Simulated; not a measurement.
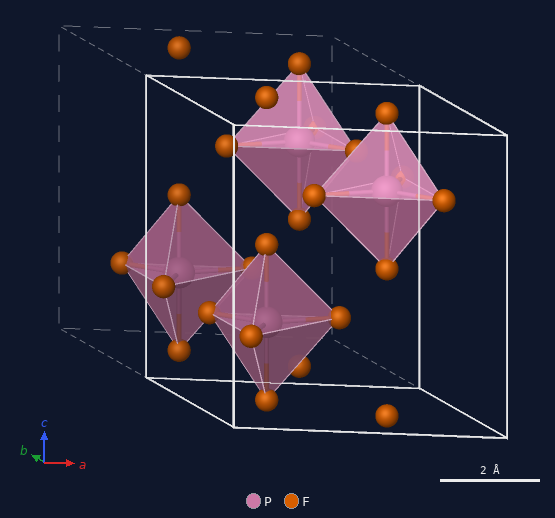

This polyhedral model is shown slightly off an axis. One conventional unit cell is drawn solid; the view covers 1×2×1 cells.

PF5, space group P6_3/mmc (No. 194), a = 5.67 Å, b = 5.67 Å, c = 6.26 Å, α = 90.00°, β = 90.00°, γ = 120.00°.

Method used: DFT PBE+D3(BJ), scalar-relativistic, plane waves, PAW. It ran with a kinetic-energy cutoff of 420 eV, a 6×6×4 sampling of the Brillouin zone, Gaussian smearing of 0.02 eV, no spin polarisation.

**Is it conducting or gapped at this level?**

An insulator at this level, with a gap of 7.24 eV on the k-mesh (the true edges may lie between mesh points, so the gap can be somewhat smaller).

The cell started as a structure listed in the Materials Project. A relaxation with DFT PBE+D3(BJ), scalar-relativistic, plane waves, PAW gave the geometry drawn.

Run time: a run of the PBE+D3(BJ) cell relaxation behind this (12 atoms in its input) took 26 s of wall time on 2 threads of Intel Xeon Platinum 8488C (Sapphire Rapids). The host was shared with other jobs. The program was a development build.
